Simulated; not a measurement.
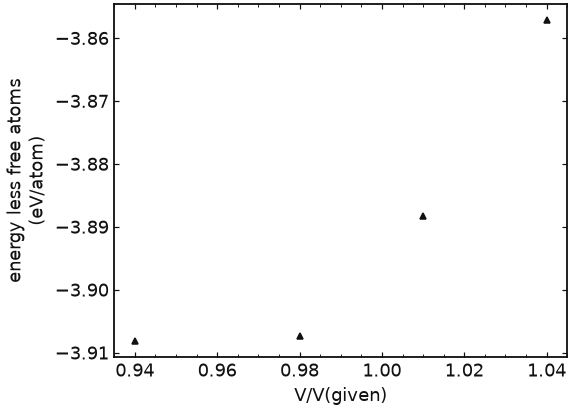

The picture above shows the energy less free atoms against V/V(given).

Method: periodic Kohn-Sham DFT of a crystal at fixed atoms, scaled to the stated factor times the given cell; pressure positive in compression, energy less spherical unpolarised free atoms. Level: PBEsol, no spin-orbit coupling.

### For which of these solids was it computed?
A. TiPbO₃, P4mm (No. 99), 12.6 Å³/atom
B. Au, P6_3/mmc (No. 194), 17.8 Å³/atom
C. Bi₂Te₃, R-3m (No. 166), 33.9 Å³/atom

B, Au: energy less free atoms from −3.9082 eV/atom to −3.8572 eV/atom. The others give: TiPbO₃, energy less free atoms from −7.7477 eV/atom to −7.7266 eV/atom; Bi₂Te₃, energy less free atoms from −4.0432 eV/atom to −4.0286 eV/atom.

For Au, limits of the calculation: no spin-orbit coupling on heavy atoms; the atomic fractions, and in a volume scan the shape, are frozen while scaling, which makes layered, chain and framework solids too stiff.

For Bi₂Te₃, limits of the calculation: no spin-orbit coupling on heavy atoms; small gap, it may come from the mesh; the atomic fractions, and in a volume scan the shape, are frozen while scaling, which makes layered, chain and framework solids too stiff.

For TiPbO₃, limits of the calculation: no spin-orbit coupling on heavy atoms; the atomic fractions, and in a volume scan the shape, are frozen while scaling, which makes layered, chain and framework solids too stiff.

Timing: 12 timed runs behind this (inputs of 2 to 5 atoms) took 31 s to 1.7 min of wall time each (median 42 s), on 1 to 2 threads of Intel Xeon 6975P-C (Granite Rapids). Launch command of the longest: `dft run input.yaml --threads 2 --pin off --max-ram 8192MiB --backend cpu --events-out ev --progress --plain --runs-dir out`. The hosts were shared with other jobs. The program was a development build.
